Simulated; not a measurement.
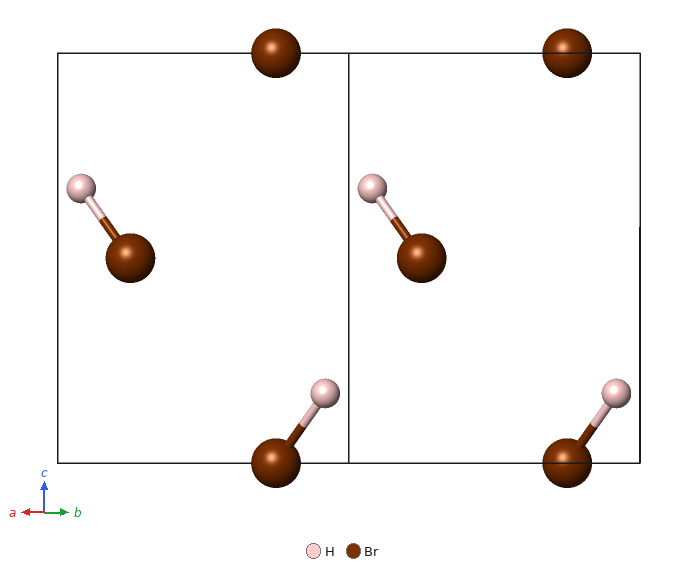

View along [110], drawn as a ball-and-stick model. Atoms at the boundary of the conventional unit cell (the box) are drawn once for each face, edge or corner they touch.

Size of the cell: a = 6.297 Å, b = 5.463 Å, c = 5.809 Å, α = 90.00°, β = 90.00°, γ = 90.00°.

Bonding distances used: Br–H up to 1.81 Å (cut-off distances).

The composition is HBr.

Q: What lattice type does the structure have?

A: Base-centred orthorhombic.

Q: What are the neighbours of H?

A: One Br at about 1.4 Å.

Q: What is Br bonded to?

A: One H at about 1.4 Å.

Q: In how many dimensions do the bonds extend?

A: The bonds build separate HBr groups.

The structure comes from a structure as deposited in the Crystallography Open Database, with elements exchanged, so it need not be a known form of the compound. The cell was then strained or its atoms displaced on purpose. A calculation with the program used it as input.

At this level of theory the cell isn't at rest (compressed, at 4 GPa and force components up to 1.9 eV/Å), so its distances can differ from those at equilibrium, the more so the softer the solid.

The PBE single point behind this (4 atoms in its input) took 5 s on one thread (processor not recorded). The program was a development build.
